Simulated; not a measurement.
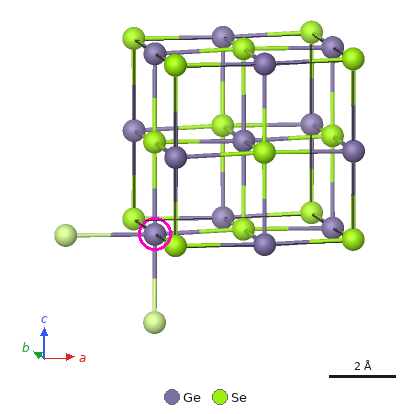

An orthographic ball-and-stick view of the structure, slightly off an axis. Lines trace the edges of the drawn cell (a repeat of the simulation cell). The neighbours of the ringed atom that lie outside the box are added in fainter colours.

Unit-cell dimensions: a = 5.617 Å, b = 5.617 Å, c = 5.617 Å, α = 90.00°, β = 90.00°, γ = 90.00°.

Bond cut-offs: Ge–Se up to 3.12 Å (cut-off distances).

**What is the formula unit?**

GeSe. The cell holds 4 Ge, 4 Se, counting shared atoms by their share.

**Describe the circled atom and its bonds.**

It is a germanium atom, bonded to six Se in an octahedral arrangement at about 2.7 to 2.9 Å.

**What extended units do the bonds make?**

The bonds build a three-dimensional framework.

**Which higher symmetry does the arrangement come close to?**

It is a distorted form of a face-centred cubic structure, space group Fm-3m (No. 225) within 0.25 Å: rock salt (NaCl type).

It goes back to a structure listed in the Materials Project. Earlier steps of the study may have refined or changed the cell and positions. It went into a calculation with the program.

Timing: the PBE single point behind this (2 atoms in its input) took 30 s on one thread of Arm Neoverse N1. The command was `dft run input.yaml --threads 1 --pin off --max-ram 1331MiB --backend cpu --events-out ev --progress --plain --runs-dir out`. The host was shared with other jobs. The program was a development build.
